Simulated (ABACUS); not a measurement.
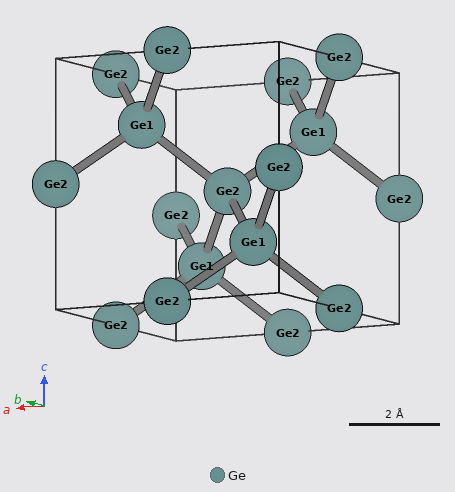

The input geometry (ball-and-stick view of the cell 4 times as large as that of the calculation, set on its symmetry axes, seen at an oblique angle; atoms are numbered from 1 in the order of the input). Near neighbours in the crystal (not all of them lie inside the picture): Ge has 4 Ge at 2.45 Å.

## Ge: band-structure run (part 1 of 3)

System: Ge (Fd-3m, 2 atoms in the cell).
Method: Kohn-Sham DFT of a periodic cell, PBE, spin-orbit coupling, PseudoDojo NC FR 0.4 PBE stringent, no spin polarisation (ABACUS 3.10.1).

The structure derives from an entry of the Crystallography Open Database.

Log:
```
ABACUS v3.10.1

               Atomic-orbital Based Ab-initio Computation at UStc

 ------------------------------------------------------------------------------------

 READING GENERAL INFORMATION
                           global_out_dir = OUT.Ge/
                           global_in_card = INPUT
                               pseudo_dir = ./
                              orbital_dir = ./
                                    DSIZE = 4
                                    GSIZE = 1

 READING UNITCELL INFORMATION
                                    ntype = 1
                  lattice constant (Bohr) = 1.88973
              lattice constant (Angstrom) = 1

 READING ATOM TYPE 1
                               atom label = Ge
                      L=0, number of zeta = 3
                      L=1, number of zeta = 3
                      L=2, number of zeta = 2
             number of atom for this type = 2
               magnetization of element 1 = [ 0, 0, 0 ]

                        TOTAL ATOM NUMBER = 2
DIRECT COORDINATES
    atom                   x                   y                   z     mag                  vx                  vy                  vz
taud_Ge1            0.7500000000        0.7500000000        0.7500000000  0.0000        0.0000000000        0.0000000000        0.0000000000
taud_Ge2            0.5000000000        0.5000000000        0.5000000000  0.0000        0.0000000000        0.0000000000        0.0000000000

                          Volume (Bohr^3) = 305.551
                             Volume (A^3) = 45.278

 Lattice vectors: (Cartesian coordinate: in unit of a_0)
                   +0            +2.82891            +2.82891
             +2.82891                  +0            +2.82891
             +2.82891            +2.82891                  +0
 Reciprocal vectors: (Cartesian coordinate: in unit of 2 pi/a_0)
            -0.176747           +0.176747           +0.176747
            +0.176747           -0.176747           +0.176747
            +0.176747           +0.176747           -0.176747
 The esolver type has been set to : ksdft_lcao

                PAO radial cut off (Bohr) = 10

 Read in pseudopotential file is Ge.upf
                     pseudopotential type = NC
          exchange-correlation functional = PBE
                 nonlocal core correction = 1
                        valence electrons = 22
                                     lmax = 2
                           number of zeta = 8
                     number of projectors = 10
                           L of projector = 0
                           L of projector = 0
                           L of projector = 1
                           L of projector = 1
                           L of projector = 1
                           L of projector = 1
                           L of projector = 2
                           L of projector = 2
                           L of projector = 2
                           L of projector = 2
     initial pseudo atomic orbital number = 52

 SETUP THE ELECTRONS NUMBER
            electron number of element Ge = 22
      total electron number of element Ge = 44
            AUTOSET number of electrons:  = 44
                           occupied bands = 44
                                   NLOCAL = 88
                                   NBANDS = 66
                                   NBANDS = 66
                                   NLOCAL = 88

%%%%%%%%%%%%%%%%%%%%%%%%%%%%%%%%%%%%%%%%%%%%%%%%%%%%%%%%%%%%%%%%%%%%%%%%%%%%%%%%%%%%%%%%%%%%%%%%%%%%%%%%%%
 Warning: the number of valence electrons in pseudopotential > 4 for Ge: [Ar] 3d10 4s2 4p2
 Pseudopotentials with additional electrons can yield (more) accurate outcomes, but may be less efficient.
 If you're confident that your chosen pseudopotential is appropriate, you can safely ignore this warning.
%%%%%%%%%%%%%%%%%%%%%%%%%%%%%%%%%%%%%%%%%%%%%%%%%%%%%%%%%%%%%%%%%%%%%%%%%%%%%%%%%%%%%%%%%%%%%%%%%%%%%%%%%%

 SETUP THE PLANE WAVE BASIS
 energy cutoff for charge/potential (unit:Ry) = 496
            fft grid for charge/potential = [ 54, 54, 54 ]
                        fft grid division = [ 2, 2, 2 ]
        big fft grid for charge/potential = [ 27, 27, 27 ]
                                     nbxx = 5103
                                     nrxx = 40824

 SETUP PLANE WAVES FOR CHARGE/POTENTIAL
                    number of plane waves = 57001
                         number of sticks = 1945

 PARALLEL PW FOR CHARGE/POTENTIAL
     PROC   COLUMNS(POT)             PW
        1            486          14249
        2            486          14249
        3            486          14249
        4            487          14254
 --------------- sum -------------------
        4           1945          57001
                            number of |g| = 479
                                  max |g| = 44.8284
                                  min |g| = 0.093718

----------- Double Check Mixing Parameters Begin ------------
mixing_type: broyden
mixing_beta: 0.4
mixing_gg0: 1
mixing_gg0_min: 0.1
mixing_beta_mag: 1.6
mixing_gg0_mag: 0
mixing_ndim: 8
----------- Double Check Mixing Parameters End ------------

 SETUP K-POINTS
                                    nspin = 4
                   Input type of k points = Monkhorst-Pack(Gamma)
                                   nkstot = 125
K-POINTS DIRECT COORDINATES
 KPOINTS    DIRECT_X    DIRECT_Y    DIRECT_Z  WEIGHT
       1  0.00000000  0.00000000  0.00000000  0.0080
       2  0.20000000  0.00000000  0.00000000  0.0080
       3  0.40000000  0.00000000  0.00000000  0.0080
       4  0.60000000  0.00000000  0.00000000  0.0080
       5  0.80000000  0.00000000  0.00000000  0.0080
       6  0.00000000  0.20000000  0.00000000  0.0080
       7  0.20000000  0.20000000  0.00000000  0.0080
       8  0.40000000  0.20000000  0.00000000  0.0080
       9  0.60000000  0.20000000  0.00000000  0.0080
      10  0.80000000  0.20000000  0.00000000  0.0080
      11  0.00000000  0.40000000  0.00000000  0.0080
      12  0.20000000  0.40000000  0.00000000  0.0080
      13  0.40000000  0.40000000  0.00000000  0.0080
      14  0.60000000  0.40000000  0.00000000  0.0080
      15  0.80000000  0.40000000  0.00000000  0.0080
      16  0.00000000  0.60000000  0.00000000  0.0080
      17  0.20000000  0.60000000  0.00000000  0.0080
      18  0.40000000  0.60000000  0.00000000  0.0080
      19  0.60000000  0.60000000  0.00000000  0.0080
      20  0.80000000  0.60000000  0.00000000  0.0080
      21  0.00000000  0.80000000  0.00000000  0.0080
      22  0.20000000  0.80000000  0.00000000  0.0080
      23  0.40000000  0.80000000  0.00000000  0.0080
      24  0.60000000  0.80000000  0.00000000  0.0080
      25  0.80000000  0.80000000  0.00000000  0.0080
      26  0.00000000  0.00000000  0.20000000  0.0080
      27  0.20000000  0.00000000  0.20000000  0.0080
      28  0.40000000  0.00000000  0.20000000  0.0080
      29  0.60000000  0.00000000  0.20000000  0.0080
      30  0.80000000  0.00000000  0.20000000  0.0080
[... 95 further k points ...]

           k-point number in this process = 125
       minimum distributed K point number = 125

[... K-POINTS CARTESIAN COORDINATES: 125 rows ...]

[... K-POINTS DIRECT COORDINATES: 125 rows ...]

 SETUP PLANE WAVES FOR WAVE FUNCTIONS
     energy cutoff for wavefunc (unit:Ry) = 124
              fft grid for wave functions = [ 54, 54, 54 ]
                    number of plane waves = 9185
                         number of sticks = 583

 PARALLEL PW FOR WAVE FUNCTIONS
     PROC   COLUMNS(POT)             PW
        1            146           2297
        2            146           2296
        3            146           2297
        4            145           2295
 --------------- sum -------------------
        4            583           9185

 SET NONLOCAL PSEUDOPOTENTIAL PROJECTORS
 max number of nonlocal projetors among all species is 10

 -------------------------------------------
 SELF-CONSISTENT
 -------------------------------------------

 SETUP SEARCHING RADIUS FOR PROGRAM TO SEARCH ADJACENT ATOMS
                  longest orb rcut (Bohr) = 7
   longest nonlocal projector rcut (Bohr) = 1.54
                     search radius (Bohr) = 17.1
              searching radius is (Bohr)) = 17.1
         searching radius unit is (Bohr)) = 1.89
                         PeriodicBoundary = 1
                        Radius(unit:lat0) = 9.04
                                   glayer = [ 4, 4, 4 ]
                             glayer_minus = [ 3, 3, 3 ]

Find the coordinate range of the input atom(unit:lat0).
                                  min_tau = [ -14.1, -14.1, -14.1 ]
                                  max_tau = [ 21.2, 21.2, 21.2 ]
                                BoxNumber = [ 7, 7, 7 ]

 SETUP EXTENDED REAL SPACE GRID FOR GRID INTEGRATION
                          real space grid = [ 54, 54, 54 ]
                 big cell numbers in grid = [ 27, 27, 27 ]
             meshcell numbers in big cell = [ 2, 2, 2 ]
                        extended fft grid = [ 31, 31, 31 ]
                dimension of extened grid = [ 90, 90, 90 ]
                            UnitCellTotal = 125
              Atom number in sub-FFT-grid = 2
    Local orbitals number in sub-FFT-grid = 88
                                ParaV.nnr = 95832
                                 init_chg = atomic

 LCAO ALGORITHM --------------- ION=   1  ELEC=   1--------------------------------
total magnetism (Bohr mag/cell)	-1.50167e-15	6.7032e-16	3.6911e-15
       absolute magnetism (Bohr mag/cell) = 6.55086e-15

 Density error is 0.0237444933101
----------------------------------------------------------
     Energy           Rydberg                 eV
----------------------------------------------------------
 E_KohnSham     -1118.3723100193     -15216.2359016850
 E_Harris       -1118.4810052017     -15217.7147755106
 E_Fermi        0.7456990916         10.1457566395
----------------------------------------------------------

 LCAO ALGORITHM --------------- ION=   1  ELEC=   2--------------------------------
total magnetism (Bohr mag/cell)	1.78468e-15	-2.74886e-15	5.25348e-15
       absolute magnetism (Bohr mag/cell) = 8.67324e-15

 Density error is 0.0149178536742
----------------------------------------------------------
     Energy           Rydberg                 eV
----------------------------------------------------------
 E_KohnSham     -1118.3712484383     -15216.2214581344
 E_Harris       -1118.0940192201     -15212.4495611153
 E_Fermi        0.7525256857         10.2386372172
----------------------------------------------------------

 LCAO ALGORITHM --------------- ION=   1  ELEC=   3--------------------------------
total magnetism (Bohr mag/cell)	-3.0203e-15	2.61096e-16	-6.40052e-15
       absolute magnetism (Bohr mag/cell) = 9.73435e-15

 Density error is 0.00176985920958
----------------------------------------------------------
     Energy           Rydberg                 eV
----------------------------------------------------------
 E_KohnSham     -1118.3715833521     -15216.2260148705
 E_Harris       -1117.9359645369     -15210.2991168276
 E_Fermi        0.7655127787         10.4153356822
----------------------------------------------------------

 LCAO ALGORITHM --------------- ION=   1  ELEC=   4--------------------------------
total magnetism (Bohr mag/cell)	-8.58171e-17	4.27522e-16	-1.07946e-15
       absolute magnetism (Bohr mag/cell) = 4.90337e-15

 Density error is 0.000372141147869
----------------------------------------------------------
     Energy           Rydberg                 eV
----------------------------------------------------------
 E_KohnSham     -1118.3716199138     -15216.2265123185
 E_Harris       -1118.3506864974     -15215.9416985760
 E_Fermi        0.7682062469         10.4519821971
----------------------------------------------------------

 LCAO ALGORITHM --------------- ION=   1  ELEC=   5--------------------------------
total magnetism (Bohr mag/cell)	7.86748e-16	-2.90209e-15	-1.66842e-15
       absolute magnetism (Bohr mag/cell) = 5.99077e-15

 Density error is 0.000137001209132
----------------------------------------------------------
     Energy           Rydberg                 eV
----------------------------------------------------------
 E_KohnSham     -1118.3716224812     -15216.2265472488
 E_Harris       -1118.3512984061     -15215.9500240207
 E_Fermi        0.7685859593         10.4571484499
----------------------------------------------------------

 LCAO ALGORITHM --------------- ION=   1  ELEC=   6--------------------------------
total magnetism (Bohr mag/cell)	1.8604e-16	-8.32151e-16	-1.03048e-15
       absolute magnetism (Bohr mag/cell) = 7.22313e-15

 Density error is 2.0269354117e-05
----------------------------------------------------------
     Energy           Rydberg                 eV
----------------------------------------------------------
 E_KohnSham     -1118.3716226248     -15216.2265492035
 E_Harris       -1118.3665812373     -15216.1579576078
 E_Fermi        0.7687706817         10.4596617263
----------------------------------------------------------

 LCAO ALGORITHM --------------- ION=   1  ELEC=   7--------------------------------
total magnetism (Bohr mag/cell)	3.20561e-16	-2.36338e-15	-8.62651e-16
       absolute magnetism (Bohr mag/cell) = 6.20581e-15

 Density error is 6.12559052128e-07
----------------------------------------------------------
     Energy           Rydberg                 eV
----------------------------------------------------------
 E_KohnSham     -1118.3716226276     -15216.2265492411
 E_Harris       -1118.3716771437     -15216.2272909701
 E_Fermi        0.7688122158         10.4602268264
----------------------------------------------------------

 LCAO ALGORITHM --------------- ION=   1  ELEC=   8--------------------------------
total magnetism (Bohr mag/cell)	1.54081e-15	-9.45771e-17	1.07803e-15
       absolute magnetism (Bohr mag/cell) = 5.35882e-15

 Density error is 4.53346190816e-07
----------------------------------------------------------
     Energy           Rydberg                 eV
----------------------------------------------------------
 E_KohnSham     -1118.3716226277     -15216.2265492422
 E_Harris       -1118.3716218933     -15216.2265392498
 E_Fermi        0.7688117487         10.4602204720
----------------------------------------------------------

 LCAO ALGORITHM --------------- ION=   1  ELEC=   9--------------------------------
total magnetism (Bohr mag/cell)	5.39803e-16	4.44485e-16	1.18243e-15
       absolute magnetism (Bohr mag/cell) = 5.14811e-15

 Density error is 2.10093661612e-08
----------------------------------------------------------
     Energy           Rydberg                 eV
----------------------------------------------------------
 E_KohnSham     -1118.3716226277     -15216.2265492422
 E_KS(sigma->0) -1118.3715321191     -15216.2253178095
 E_Harris       -1118.3716181280     -15216.2264880202
 E_band         -152.4348763271      -2073.9828919741
 E_one_elec     -1012.8217949184     -13780.1474694783
 E_Hartree      492.3088069833       6698.2049505548
 E_xc           -110.1524997453      -1498.7016454799
 E_Ewald        -487.7059539300      -6635.5799219734
 E_entropy(-TS) -0.0001810172        -0.0024628653
 E_descf        0.0000000000         0.0000000000
 E_exx          0.0000000000         0.0000000000
 E_Fermi        0.7688117163         10.4602200314
----------------------------------------------------------

 charge density convergence is achieved
 final etot is -15216.226549 eV
 EFERMI = 10.460220031 eV
```

Timing: the PBE band structure with spin-orbit coupling behind this (2 atoms in its input) needed 32 s of wall time on 4 MPI ranks of Intel Xeon Platinum 8259CL (Skylake/Cascade Lake). The command was `OMP_NUM_THREADS=1 mpirun -np 4 abacus > log`. The host was shared with other jobs.
